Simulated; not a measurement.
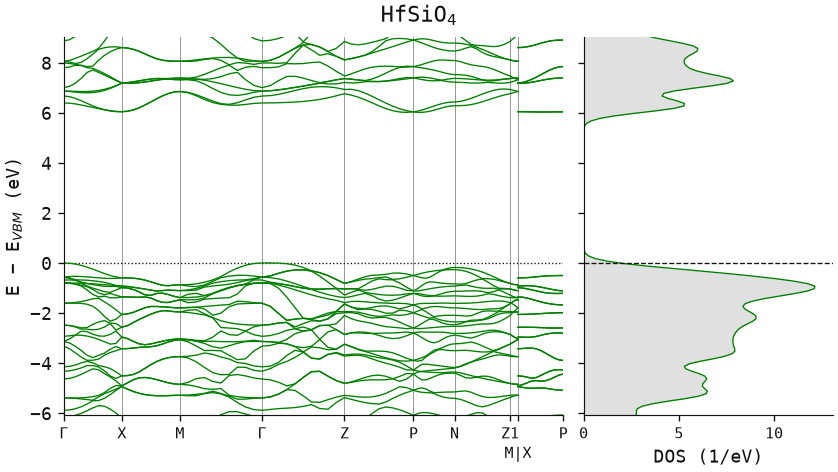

Band structure and density of states. Energies are counted from the top of the valence band. The DOS curve is built from the levels of the k mesh with Gaussians 0.55 eV wide, which also blur the band edges; ripples of that width can come from the mesh.

System: HfSiO$_{4}$, space group I4_1/amd (No. 141), 12 atoms in the primitive cell; a = 6.572 Å, c = 5.963 Å (tetragonal axes).

r2SCAN, built-in PAW, no spin polarisation, no spin-orbit coupling, 6×6×6 k mesh, 500 eV cutoff, Fermi-Dirac smearing of 0.05 eV.

Question: Is there a gap? Give its size, its kind and where the band edges lie.

Answer: The material is gapped. The gap along this path is 6.02 eV and indirect, from the valence-band top at Γ to the conduction-band bottom between Z and P; the smallest direct gap is 6.39 eV, at Γ. At P the lowest conduction band lies only 0.02 eV higher.

Question: How many bands meet at the valence-band top?

Answer: The top valence level at Γ is a single band, not degenerate (spin aside).

Spin-orbit coupling is left out, which matters for Hf. The PAW data sets were made with another functional. LDA, GGA and most meta-GGA functionals understate gaps. In reduced coordinates of the cell that was run, X is (0, 0, 0.5), M is (−0.5, 0.5, 0.5), Z is (0.456, 0.456, −0.456), P is (0.25, 0.25, 0.25), N is (0, 0.5, 0) and Z1 is (−0.456, 0.544, 0.456).

The r2SCAN band structure behind this (12 atoms in its input) took 16 s of wall time on 4 threads of Intel Xeon 6975P-C (Granite Rapids), with a peak memory of 1.2 GiB. Launch command: `dft run input.yaml --threads 4 --pin off --max-ram 11264MiB --backend cpu --events-out ev --progress --plain --runs-dir out`. The host was shared with other jobs. The program was a development build.
